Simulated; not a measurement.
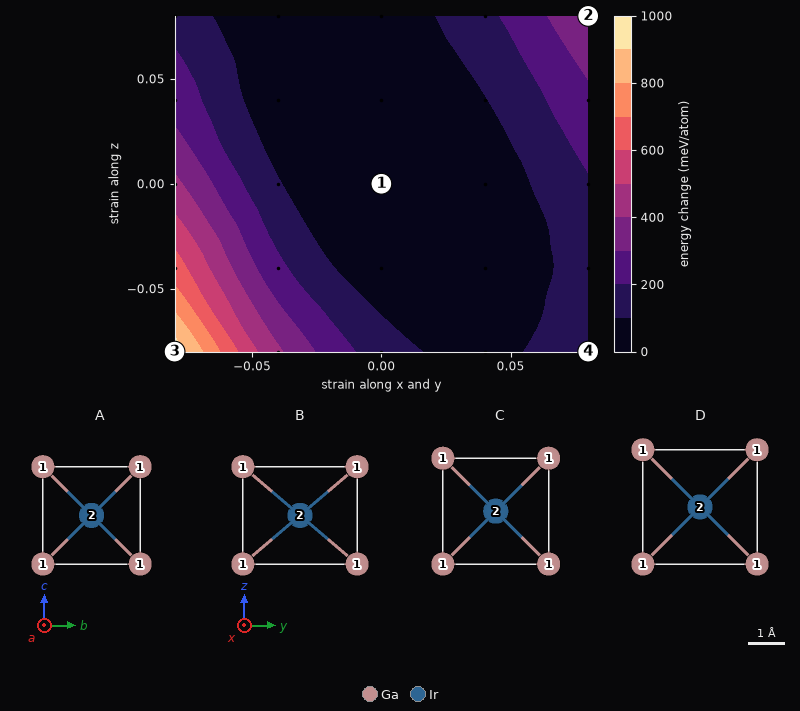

A scan of crystalline GaIr (Pm-3m): the cell is strained equally along x and y and separately along z, with the atoms kept at their fractional coordinates. x, y and z are the Cartesian axes of the input. The map is interpolated between the computed points (dots). The frames are shuffled; each belongs to one numbered point. Style: ball-and-stick. Shown: the cell of the calculation, along the a axis.

These are results of DFT PBEsol, scalar-relativistic, plane waves, PAW, not measurements. Set-up: plane-wave cutoff 420 eV; k-point mesh 16 × 16 × 16; occupations gaussian; smearing width 0.15 eV; no spin polarisation. Energies (free energies at the smearing named) are counted from the cell as listed in its source, which wasn't relaxed.

Which frame belongs to which numbered point?

Point 1 is frame C, at (0.000, 0.000) and 0 meV/atom; 2 is frame D, at (0.080, 0.080) and 388 meV/atom; 3 is frame A, at (−0.080, −0.080) and 956 meV/atom; 4 is frame B, at (0.080, −0.080) and 148 meV/atom. In pairs of (strain along x and y; strain along z): the lowest computed point lies at (0.000, 0.000) (0 meV/atom), the highest at (−0.080, −0.080) (956 meV/atom). The valley is tilted: raising the in-plane strain is made harder by raising the strain along z. Over the ranges scanned the energy rises more along the first axis, the in-plane strain. The pressure runs from −30.4 GPa at (0.080, 0.080) to 123.6 GPa at (−0.080, −0.080).

Timing: 25 of the runs behind this (PBEsol single point; inputs of 2 atoms) needed 3.5 to 15 s of wall time each (median 9.6 s), on one thread of Arm Neoverse V1 or Arm Neoverse V2. Launch command: `dft run input.yaml --threads 1 --pin off --max-ram 2560MiB --backend cpu --events-out ev --progress --plain --runs-dir out`. The hosts were shared, and the program was a development build.
